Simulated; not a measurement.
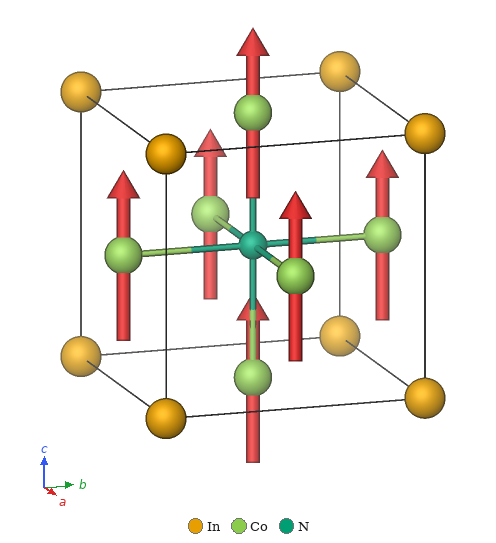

The structure above is drawn in ball-and-stick style and viewed slightly off an axis. The edges of the simulation cell are marked. Arrows are the site magnetic moments above 0.25 μB (those induced on non-metal atoms are left out); longer means larger, and red and blue are up and down (without spin-orbit coupling the axis itself is arbitrary).

This is the state reached for InCo₃N. The calculation used DFT PBE, scalar-relativistic, plane waves, PAW, with E_cut = 420 eV, a 10×10×10 k-point grid, Gaussian smearing of 0.1 eV, collinear spins.

### Read the magnetic state from the picture.

Ferromagnetic (within this cell). Site moments: 3 Co +0.7 μB. The net spin moment of the whole cell is 2.3 μB.

It goes back to a structure listed in the Materials Project. The cell was then strained or its atoms displaced on purpose. It went into a calculation with the program.

At this level of theory the cell isn't at rest (compressed, at 34 GPa), so its distances can differ from those at equilibrium, the more so the softer the solid, and its magnetic state may change on relaxation.

Cost: the PBE single point behind this (5 atoms in its input) took 25 s of wall time on one thread (processor not recorded). The program was a development build.
